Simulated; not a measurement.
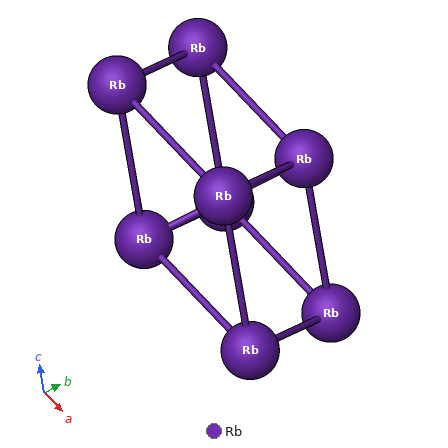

System: Rb, space group Im-3m (No. 229). The picture shows the cell.

The given structure:
```yaml
crystal:
  lattice:
    - [-2.80600, 2.80600, 2.80600]
    - [2.80600, -2.80600, 2.80600]
    - [2.80600, 2.80600, -2.80600]
  atoms:
    - { symbol: Rb, position: [0.00000, 0.00000, 0.00000] }
```

Calculation: biaxial strain in the xy plane and strain along z of a crystal, fractional coordinates fixed, by plane-wave density functional theory with PAW datasets, free energies less that of the undisturbed cell. Level: PBEsol, no spin polarisation.

wave cutoff 420 eV; k mesh 12×12×12; occupations Gaussian; smearing width 0.15 eV; k shift (0, 0, 0) (mesh steps); start as given.

Predict the map of the energy change over strain zz and strain xx = yy. The grid: strain zz −0.05, −0.025, 0, 0.025, 0.05 ; strain xx = yy −0.05, −0.025, 0, 0.025, 0.05.

At the origin a neighbouring grid point lies 0.35 meV/atom lower, so the given structure isn't at the minimum of this landscape. The energy change is least, −0.35 meV/atom, at strain zz of −0.025 and strain xx = yy of 0, and largest, 20.05 meV/atom, at strain zz of 0.05 and strain xx = yy of 0.05. Near the origin the softest direction lies along strain zz, turned by about 26° so that strain xx = yy takes the opposite sign; the curvature across the valley is 69.9 times that along it.

Energy change (meV/atom); rows strain xx = yy, columns strain zz:
|  | −0.05 | −0.025 | 0 | 0.025 | 0.05 |
| --- | --- | --- | --- | --- | --- |
| −0.05 | 14.44 | 9.06 | 5.09 | 2.37 | 0.72 |
| −0.025 | 4.93 | 1.97 | 0.29 | −0.28 | 0.11 |
| 0 | 0.47 | −0.35 | 0.00 | 1.33 | 3.52 |
| 0.025 | 0.37 | 1.41 | 3.54 | 6.57 | 10.35 |
| 0.05 | 4.04 | 6.65 | 10.34 | 14.86 | 20.05 |

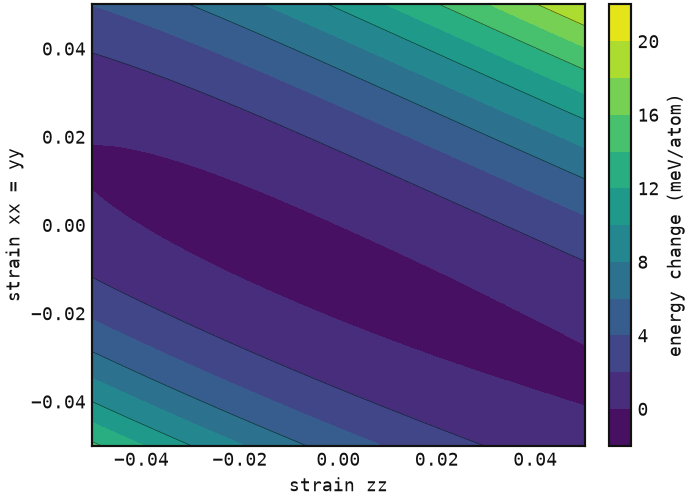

Note: reference crystal is not relaxed.

Cost: 24 of the runs behind this (PBEsol single point) took 2.3 to 8.4 s of wall time each (median 5.7 s), on one thread of Arm Neoverse V1 or Arm Neoverse V2. Launch command: `dft run input.yaml --threads 1 --pin off --max-ram 2560MiB --backend cpu --events-out ev --progress --plain --runs-dir out`. The hosts were shared with other jobs. The program was a development build.
